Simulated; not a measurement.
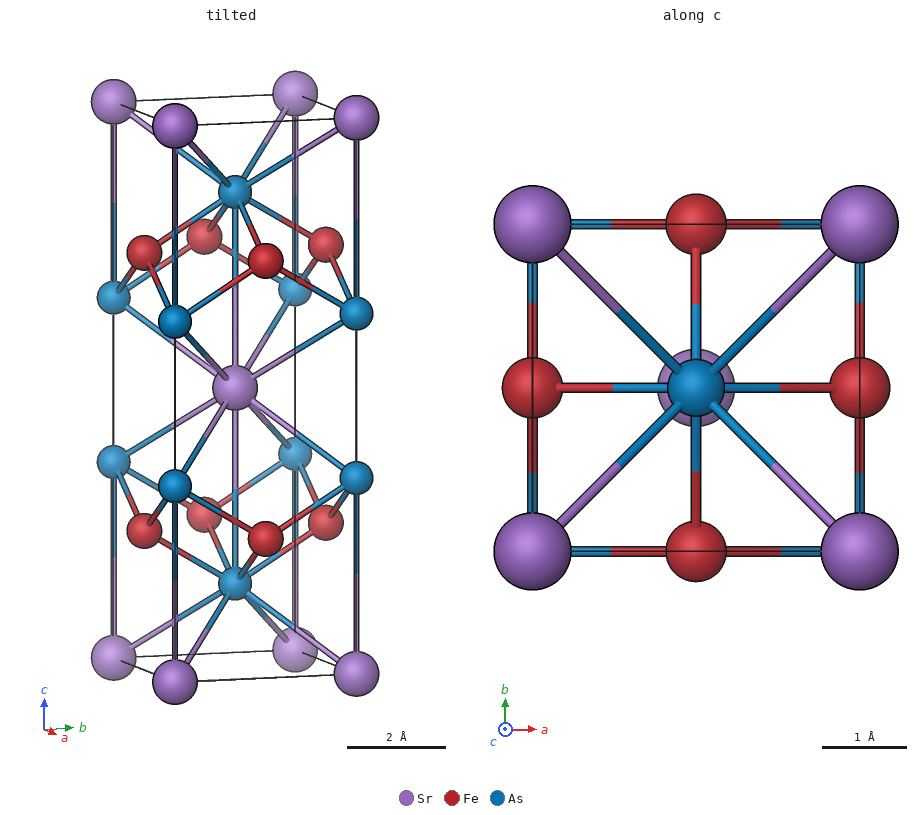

A ball-and-stick rendering, viewed slightly off an axis and along the c axis. The parallelepiped is the conventional unit cell.

The cell is given by a = 3.935 Å, b = 3.935 Å, c = 11.525 Å, α = 90.00°, β = 90.00°, γ = 90.00°.

Connected in the drawing: As–Fe up to 2.89 Å, As–Sr up to 4.08 Å (cut-off distances).

Q: What ratio of elements does the structure have?

A: SrFe2As2. The cell holds 2 Sr, 4 Fe, 4 As, counting shared atoms by their share.

Q: Which Bravais lattice does it have?

A: Body-centred tetragonal.

Q: Which of the 230 space groups is it?

A: I4/mmm (No. 139), with Sr on 2a, Fe on 4d and As on 4e.

Q: Which textbook structure type do you recognise?

A: ThCr₂Si₂ type.

The cell started as a structure based on an entry of the Crystallography Open Database. It was relaxed at fixed volume with DFT PBEsol, scalar-relativistic, plane waves, PAW.

Run time: a run of the PBEsol fixed-volume relaxation behind this (5 atoms in its input) needed 3.2 min of wall time on one thread of Arm Neoverse V2, with a peak memory of 0.76 GiB. The host was shared, so the time is rough. The program was a development build.
